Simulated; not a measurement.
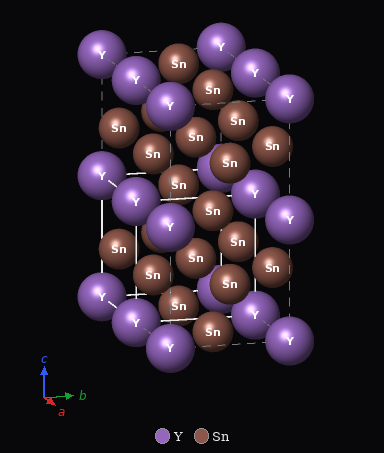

View slightly off an axis, drawn as a spheres-only model. A 2×1×2 array of cells is drawn; the conventional unit cell has the solid edges. Cell: a = 4.649 Å, b = 4.649 Å, c = 4.649 Å, α = 90.00°, β = 90.00°, γ = 90.00°.

The stoichiometry is YSn3. It is primitive cubic, space group Pm-3m (No. 221). The arrangement is known as Cu₃Au (L1₂) type. In the cell are 1 Y, 3 Sn, which makes 1 formula unit. About every Y there are twelve Sn in a cuboctahedral arrangement at about 3.3 Å. The Sn atoms are each bonded to eight Sn and four Y in a cuboctahedral arrangement (about 3.3 Å to Sn, 3.3 Å to Y).

The structure was taken from a structure as deposited in the Crystallography Open Database. The cell was then strained or its atoms displaced on purpose. The program was used for an electronic-structure calculation on it.

Time and hardware: the r2SCAN single point behind this (4 atoms in its input) took 56 s of wall time on one thread (processor not recorded). The program was a development build.
